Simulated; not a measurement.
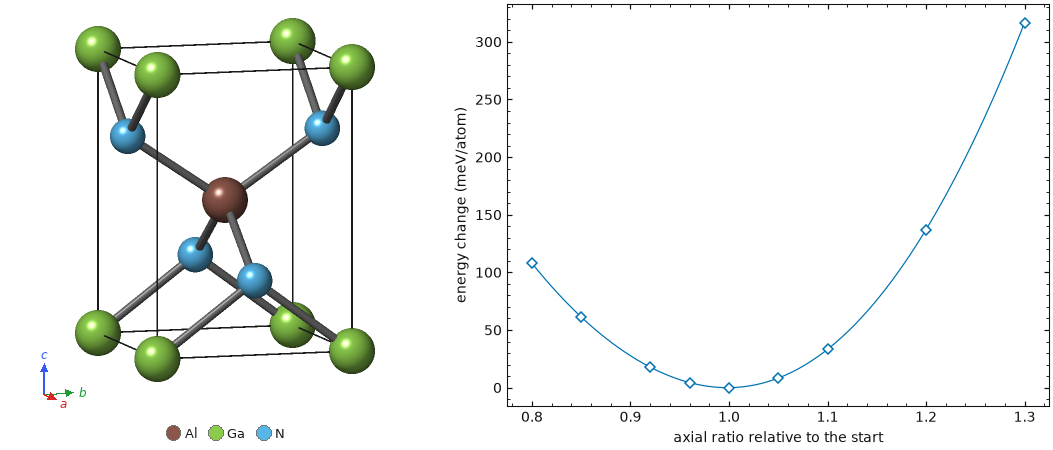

Energy change against relative axial ratio for AlGaN₂, space group P-4m2 (No. 115). The cell is drawn beside the plot.

The energy change is 108 meV/atom at relative axial ratio 0.80 and 317 meV/atom at 1.30; the lowest computed point is at relative axial ratio 1.00 (0 meV/atom).

Calculation: deformation of a crystal at fixed volume, lengths along the axis scaled against those across it, fractional coordinates fixed, by plane-wave density functional theory with PAW datasets, free energies less that of the undisturbed cell; scalar-relativistic. Level: LDA, no spin polarisation.

- wave cutoff: 420 eV
- k mesh: 8×8×6
- occupations: Gaussian
- smearing width: 0.05 eV
- k shift: (0, 0, 0) (mesh steps)
- start: as given
- path: tetragonal
- axis direction: (0, 0, 1) (Cartesian unit vector)

The given structure:
```xyz
4
Lattice="3.1409 0.0000 0.0000 0.0000 3.1409 0.0000 0.0000 0.0000 4.4238" Properties=species:S:1:pos:R:3 pbc="T T T"
Al    1.5704    1.5704    2.2119
Ga    0.0000    0.0000    0.0000
N     1.5704    0.0000    3.2660
N     0.0000    1.5704    1.1579
```

Caveats: reference crystal is not relaxed; the atomic fractions, and in a volume scan the shape, are frozen while scaling, which makes layered, chain and framework solids too stiff.

Time and hardware: 9 of the runs behind this (LDA single point; inputs of 4 atoms) took 4.6 to 8.7 s of wall time each (median 5.9 s), on one thread of AMD EPYC (Zen 3). Launch command: `dft run input.yaml --threads 1 --pin off --max-ram 2560MiB --backend cpu --events-out ev --progress --plain --runs-dir out`. The hosts were shared with other jobs. The program was a development build.
